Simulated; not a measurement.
# Geometry relaxation, with input and output: ZnSnP2 (part 2 of 2)

Continued. System: ZnSnP2 (8 atoms in the cell). Method: DFT PBE, scalar-relativistic, plane waves, PAW, no spin polarisation; cutoff 420 eV, 8×8×8 k-mesh, Gaussian smearing of 0.02 eV. The structure derives from a Materials Project entry.

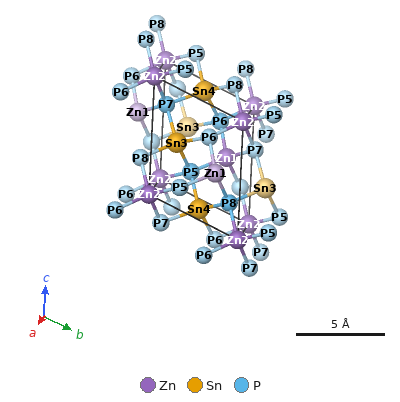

*The geometry at step 3 of the log (ball-and-stick view of the reduced cell, seen at an oblique angle; neighbours outside the cell are drawn fainter; atoms are numbered from 1 in the order of the input).*

### Output, continued
```
--- Per-component energies (eV) ---
  E_band       = -223.057363
  E_kinetic    = 913.077785
  E_local      = -6436.039869  (includes V_loc(G=0)·N_el)
  E_nonlocal   = 1295.405656
  E_hartree    = 3038.263405
  E_xc         = -1282.576168
  E_vxc        = -535.717405  (∫ρ·V_xc dr)
  E_paw        = -14207.375314  (= ΣΔE_a)
  E_vpaw       = -1536.309685  (= ΣTr[D̂ρ^β])
  E_aug_tail   = -0.000690  (compensation charges beyond the density's cutoff)
  E_ewald      = -5031.651321
  E_smearing   = -0.000000  (= −TS)
  E_closure    = 0.000000  (closes the sum)
  Σ components = -21710.896516   (vs F -21710.896516, Δ=0.00e0)
--- Forces (eV/Å), atoms counted from 1 ---
  atom   1  Zn     0.00000000     0.00000000    -0.00000000
  atom   2  Zn     0.00000000    -0.00000000     0.00000000
  atom   3  Sn     0.00000000     0.00000000     0.00000000
  atom   4  Sn    -0.00000000     0.00000000     0.00000000
  atom   5  P     -0.00030795    -0.00000000     0.00000000
  atom   6  P      0.00000000     0.00030795    -0.00000000
  atom   7  P      0.00000000    -0.00030795    -0.00000000
  atom   8  P      0.00030795    -0.00000000    -0.00000000
  max |Σ_I F_I| component: 5.74e-17 eV/Å
--- Stress (GPa, compression-positive) ---
        0.007440       0.000000       0.000000
        0.000000       0.007440      -0.000000
       -0.000000      -0.000000       0.013639
  P = ⅓ Tr σ = 0.0095 GPa (0.095 kbar)
--- Band table (eV; the first three rows and the last of 59) ---
  k-point 0: bands = ["-14.6034", "-14.6030", "-14.6030", "-14.5863", "-14.5759", "-14.5759", "-14.5471", "-14.5431", "-14.5386", "-14.5347", "-5.1828", "-2.9139", "-2.8912", "-2.8912", "-0.7864", "0.2102", "0.2107", "0.2107", "0.3050", "0.3227", "0.3801", "0.4621", "0.5223", "0.5474", "0.5474", "0.7405", "1.9803", "3.4623", "3.4623", "3.6024", "3.6598", "4.5244", "4.5244", "6.9258", "6.9279", "6.9279", "7.6106", "8.3910", "8.5543", "10.2710", "10.2710", "10.4163", "11.3190", "11.3190"]
  k-point 1: bands = ["-14.6044", "-14.6026", "-14.6007", "-14.5868", "-14.5770", "-14.5767", "-14.5464", "-14.5427", "-14.5387", "-14.5349", "-5.0799", "-3.0354", "-2.9988", "-2.9076", "-0.6739", "0.1108", "0.2108", "0.2121", "0.3301", "0.3443", "0.3757", "0.4030", "0.4606", "0.5375", "0.5662", "0.9091", "1.9900", "3.3153", "3.3218", "3.8258", "4.0569", "4.4641", "4.7122", "5.7657", "6.5825", "6.8760", "8.3970", "8.5492", "9.2556", "10.2307", "10.2861", "10.7385", "10.9907", "11.0935"]
  k-point 2: bands = ["-14.6044", "-14.6018", "-14.5974", "-14.5881", "-14.5797", "-14.5789", "-14.5445", "-14.5415", "-14.5389", "-14.5356", "-4.7858", "-3.3339", "-3.2214", "-2.9424", "-0.4377", "-0.0040", "0.2101", "0.2146", "0.3449", "0.3505", "0.3664", "0.3752", "0.4093", "0.5027", "0.5763", "0.9178", "1.8733", "3.1550", "3.8393", "4.0706", "4.2567", "4.5451", "5.0547", "5.2617", "5.7964", "6.7067", "8.7331", "8.8207", "9.8356", "10.3268", "10.4097", "10.7559", "10.8817", "11.3119"]
  k-point 58: bands = ["-14.6086", "-14.6086", "-14.5948", "-14.5948", "-14.5700", "-14.5700", "-14.5483", "-14.5483", "-14.5336", "-14.5336", "-4.3518", "-4.3518", "-2.9200", "-2.9200", "-0.1981", "-0.1981", "0.2418", "0.2418", "0.2762", "0.2762", "0.4265", "0.4265", "0.4336", "0.4336", "0.7615", "0.7615", "3.5667", "3.5667", "4.0704", "4.0704", "4.4033", "4.4033", "5.2985", "5.2985", "5.6246", "5.6246", "8.3124", "8.3124", "8.3822", "8.3822", "9.2394", "9.2394", "10.3592", "10.3592"]
--- Relaxed structure (4 steps of the walk, 4 accepted, 1 SCFs on fresh bases) ---
  F+E_penalty+E_count = -21710.89651628 eV   max|allowed force component| = 3.079e-4 eV/Å   (the final SCF, on the basis selected at the relaxed cell)
  cell:  # Å, volume = 185.8980 Å³
    - [-2.851172574653627, 2.851172574653627, 5.716994044461864]
    - [2.851172574653627, -2.851172574653627, 5.716994044461864]
    - [2.851172574653627, 2.851172574653627, -5.716994044461864]
  atoms:
    - { symbol: Zn, position: [0.75, 0.24999999999999994, 0.5] }
    - { symbol: Zn, position: [5.013474081275284e-35, -9.598954423894863e-21, -9.598954423894777e-21] }
    - { symbol: Sn, position: [0.24999999999999994, 0.75, 0.5] }
    - { symbol: Sn, position: [0.4999999999999999, 0.4999999999999999, -9.59895442389727e-21] }
    - { symbol: P, position: [0.37499999999999994, 0.3527859820500154, 0.47778598205001543] }
    - { symbol: P, position: [0.6472140179499845, 0.12499999999999994, 0.02221401794998451] }
    - { symbol: P, position: [0.10278598205001532, 0.6249999999999998, 0.9777859820500152] }
    - { symbol: P, position: [0.8749999999999999, 0.8972140179499843, 0.5222140179499845] }
```

### Trajectory as extended XYZ (Å, eV, eV/Å), 5 frames, from step=1 to step=5
```
8
Lattice="-2.8238 2.8238 5.6622 2.8238 -2.8238 5.6622 2.8238 2.8238 -5.6622" Properties=species:S:1:pos:R:3:forces:R:3 step=1 energy=-21710.86133 pressure_GPa=2.11
Zn    0.0000    2.8238    2.8311    0.0000   0.0000   0.0000
Zn    0.0000    0.0000    0.0000    0.0000   0.0000   0.0000
Sn    2.8238    0.0000    2.8311    0.0000   0.0000   0.0000
Sn    0.0000    0.0000    5.6622    0.0000   0.0000   0.0000
P     1.2911    1.4119    1.4155   -0.1137   0.0000   0.0000
P    -1.4119    1.5326    4.2466    0.0000   0.1137   0.0000
P     4.2356    1.2911   -1.4155    0.0000  -0.1137   0.0000
P     1.5326    1.4119    7.0777    0.1137   0.0000   0.0000
8
Lattice="-2.8517 2.8517 5.7107 2.8517 -2.8517 5.7107 2.8517 2.8517 -5.7107" Properties=species:S:1:pos:R:3:forces:R:3 step=2 energy=-21710.89200 pressure_GPa=-0.03
Zn    0.0000    2.8517    2.8553    0.0000   0.0000   0.0000
Zn    0.0000    0.0000    0.0000    0.0000   0.0000   0.0000
Sn    2.8517    0.0000    2.8553    0.0000   0.0000   0.0000
Sn    0.0000    0.0000    5.7107    0.0000   0.0000   0.0000
P     1.2871    1.4259    1.4277    0.1144   0.0000   0.0000
P    -1.4259    1.5646    4.2830    0.0000  -0.1144   0.0000
P     4.2776    1.2871   -1.4277    0.0000   0.1144   0.0000
P     1.5646    1.4259    7.1384   -0.1144   0.0000   0.0000
8
Lattice="-2.8494 2.8494 5.7213 2.8494 -2.8494 5.7213 2.8494 2.8494 -5.7213" Properties=species:S:1:pos:R:3:forces:R:3 step=3 energy=-21710.89471 pressure_GPa=0.02
Zn    0.0000    2.8494    2.8606    0.0000   0.0000   0.0000
Zn    0.0000    0.0000    0.0000    0.0000   0.0000   0.0000
Sn    2.8494    0.0000    2.8606    0.0000   0.0000   0.0000
Sn    0.0000    0.0000    5.7213    0.0000   0.0000   0.0000
P     1.2960    1.4247    1.4303    0.0174   0.0000   0.0000
P    -1.4247    1.5535    4.2909    0.0000  -0.0174   0.0000
P     4.2742    1.2960   -1.4303    0.0000   0.0174   0.0000
P     1.5535    1.4247    7.1516   -0.0174   0.0000   0.0000
8
Lattice="-2.8512 2.8512 5.7170 2.8512 -2.8512 5.7170 2.8512 2.8512 -5.7170" Properties=species:S:1:pos:R:3:forces:R:3 step=4 energy=-21710.89479 pressure_GPa=0.01
Zn    0.0000    2.8512    2.8585    0.0000   0.0000   0.0000
Zn    0.0000    0.0000    0.0000    0.0000   0.0000   0.0000
Sn    2.8512    0.0000    2.8585    0.0000   0.0000   0.0000
Sn    0.0000    0.0000    5.7170    0.0000   0.0000   0.0000
P     1.2989    1.4256    1.4292   -0.0004   0.0000   0.0000
P    -1.4256    1.5523    4.2877    0.0000   0.0004   0.0000
P     4.2768    1.2989   -1.4292    0.0000  -0.0004   0.0000
P     1.5523    1.4256    7.1462    0.0004   0.0000   0.0000
8
Lattice="-2.8512 2.8512 5.7170 2.8512 -2.8512 5.7170 2.8512 2.8512 -5.7170" Properties=species:S:1:pos:R:3:forces:R:3 step=5 energy=-21710.89652 pressure_GPa=0.01
Zn    0.0000    2.8512    2.8585    0.0000   0.0000   0.0000
Zn    0.0000    0.0000    0.0000    0.0000   0.0000   0.0000
Sn    2.8512    0.0000    2.8585    0.0000   0.0000   0.0000
Sn    0.0000    0.0000    5.7170    0.0000   0.0000   0.0000
P     1.2989    1.4256    1.4292   -0.0003   0.0000   0.0000
P    -1.4256    1.5523    4.2877    0.0000   0.0003   0.0000
P     4.2768    1.2989   -1.4292    0.0000  -0.0003   0.0000
P     1.5523    1.4256    7.1462    0.0003   0.0000   0.0000
```

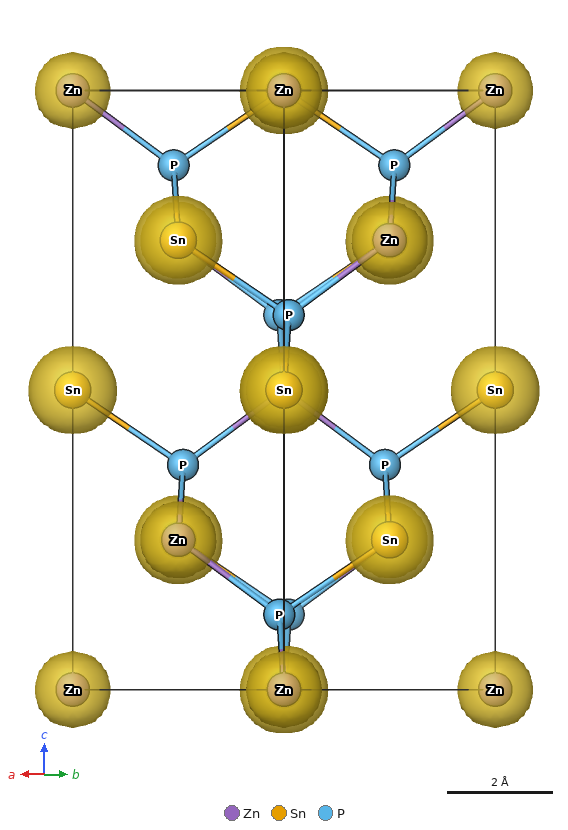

*Isosurface of the valence charge density (pseudo) at 1 e/Å³ (yellow), seen along [110]. Sticks mark near contacts. The outline is the cell set on symmetry axes.*

At this value the density breaks into separate islands; it holds about 50 % of the electrons treated as valence (semicore included). It is pinched off along the Zn–P (2.40 Å) and Sn–P (2.55 Å) contacts. On the grid the lowest density along these lines, outside the cores, is 0.44 e/Å³ (Zn–P, 2.40 Å) and 0.49 e/Å³ (Sn–P, 2.55 Å). In a PAW calculation such maps are meaningful between the atoms, not at the nuclei.

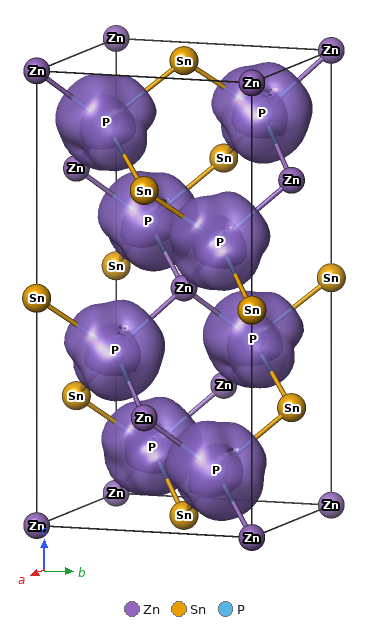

*Isosurface of the ELF at 0.7 (purple), seen slightly off an axis. Core shells and regions of very low density are left out. Sticks mark near contacts. The outline is the cell set on symmetry axes.*

Values along some short contacts: Zn–P (2.40 Å): the ELF is about 0.65 at the midpoint. Sn–P (2.55 Å): the ELF is about 0.65 at the midpoint.

The run was set up as follows.

### Input
```yaml
crystal:
  lattice:
    - [-2.823750704, 2.823750704, 5.6621699048]
    - [2.823750704, -2.823750704, 5.6621699048]
    - [2.823750704, 2.823750704, -5.6621699048]
  atoms:
    - { symbol: Zn, position: [0.75, 0.25, 0.5] }
    - { symbol: Zn, position: [0.0, 0.0, 0.0] }
    - { symbol: Sn, position: [0.25, 0.75, 0.5] }
    - { symbol: Sn, position: [0.5, 0.5, 0.0] }
    - { symbol: P, position: [0.375, 0.35362308, 0.47862308] }
    - { symbol: P, position: [0.64637692, 0.125, 0.02137692] }
    - { symbol: P, position: [0.10362308, 0.625, 0.97862308] }
    - { symbol: P, position: [0.875, 0.89637692, 0.52137692] }
basis:
  ecutwfc: 420
kpoints:
  mp_grid: { grid: [8, 8, 8] }
hamiltonian:
  xc: pbe
scf:
  occupations: { method: gaussian, width: 0.02 }
output:
  forces: true
  stress: true
  eigenvalues: true
  write_density: true
  write_potential: true
  elf: true
  volumetric_format: npy
relax:
  adjacent_minimum: "off"
  f_tol: 0.005
  max_steps: 80
  cell: { stress_tol: 0.05 }
```

Launch command:
```bash
dft run input.yaml --threads 4 --pin off --max-ram 8192MiB --backend cpu --events-out ev --progress --plain --runs-dir out
```

### Key numbers

- outcome: converged
- space group (tolerance 0.01 Å): I-42d (122)
- electrons treated: 72
- free energy: −21710.8965 eV
- Fermi energy: 7.269 eV
- gap on the k-point mesh: 0.68 eV
- pressure: 0.01 GPa
- final volume: 185.90 Å³
- largest force (length of the vector) at the end: under 0.001 eV/Å
- final cell: a = 6.996 Å, b = 6.996 Å, c = 6.996 Å, α = 131.90°, β = 131.90°, γ = 70.39°
- hardware: 4 threads of Arm Neoverse V1, 24 GiB of memory available, shared host
- wall time: 77 s (CPU time 5.1 min)
- peak memory: 0.77 GiB
